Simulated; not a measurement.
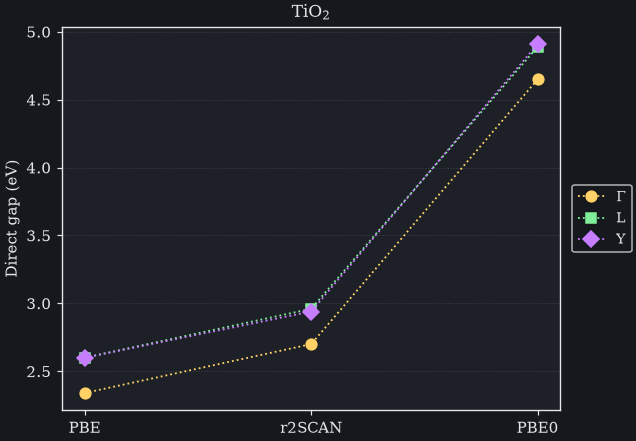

Direct gap at each named k point, by several methods on one cell of TiO₂, space group C2 (No. 5), 9 atoms in the primitive cell, relaxed with r2SCAN; a = 2.96 Å, b = 4.70 Å, c = 7.24 Å, α = 88.56°, β = 78.18°, γ = 90.00°. All runs are without spin-orbit coupling and carry no moments. In reduced coordinates of the cell that was run, L is (0, −0.5, −0.5) and Y is (0, −1, −0.5). The cell is at 5 GPa in PBE. The smallest gap is indirect or lies off these points.

| method | program | Γ (eV) | L (eV) | Y (eV) |
| --- | --- | --- | --- | --- |
| PBE | unnamed code | 2.34 | 2.60 | 2.60 |
| r2SCAN | unnamed code | 2.70 | 2.96 | 2.94 |
| PBE0 | unnamed code | 4.65 | 4.89 | 4.91 |

### What does HSE06 give? It was run as: HSE06, built-in PAW set, 6×4×6 k mesh, 420 eV cutoff, fixed occupations.

HSE06 screens off the long-range part of PBE0's exact exchange, so it lies between PBE and PBE0, here 0.76 eV under PBE0 at Γ. HSE06 gives 3.89 eV at Γ, 4.13 eV at L and 4.15 eV at Y, which is +1.55 eV from PBE at Γ.

### Does HSE06 open these direct gaps by one amount over PBE?

The shifts are +1.55 eV at Γ, +1.53 eV at L and +1.55 eV at Y, and at points that aren't plotted +1.58 eV (Z), +1.64 eV (M), +1.60 eV (N) and +1.60 eV (I): over the named points that both runs hold, a spread of 0.11 eV on a mean of 1.58 eV, so one shift describes them well.

### How do the methods rank at Γ?

From low to high: PBE 2.34, r2SCAN 2.70, HSE06 3.89, PBE0 4.65 eV.

Settings. PBE: built-in PAW set, 8×6×8 k mesh, 420 eV cutoff, Fermi-Dirac smearing of 0.02 eV. r2SCAN: built-in PAW set, 8×6×8 k mesh, 500 eV cutoff, fixed occupations. PBE0: built-in PAW set, 6×4×6 k mesh, 420 eV cutoff, fixed occupations.

The usual form of TiO2 is rutile or anatase. r2SCAN, HSE06 and PBE0: the PAW data sets were made with another functional. LDA, GGA and most meta-GGA functionals understate gaps. HSE06 and PBE0: the k mesh is thin for exact exchange. Over all k points computed the smallest gap is 2.29 eV in PBE, 2.63 eV in r2SCAN, 3.81 eV in HSE06 and 4.56 eV in PBE0. In reduced coordinates of the cell that was run, Z is (0, 0.5, 0), M is (0.5, 0, 0), N is (0.5, −0.5, 0) and I is (0.48, −0.5, −0.26).

Wall-clock times with 9 atoms in the input: PBE band structure, 26 s; r2SCAN single point, 51 s; PBE0 single point, 7.2 min; HSE06 single point, 7.7 min. They ran on 4 threads of Intel Xeon Platinum 8175M (Skylake/Cascade Lake). Launch command: `dft run input.yaml --threads 4 --pin off --max-ram 6451MiB --backend cpu --events-out ev --progress --plain --runs-dir out`. The times give a sense of scale, and aren't a controlled comparison. The hosts were shared, and the program was a development build.
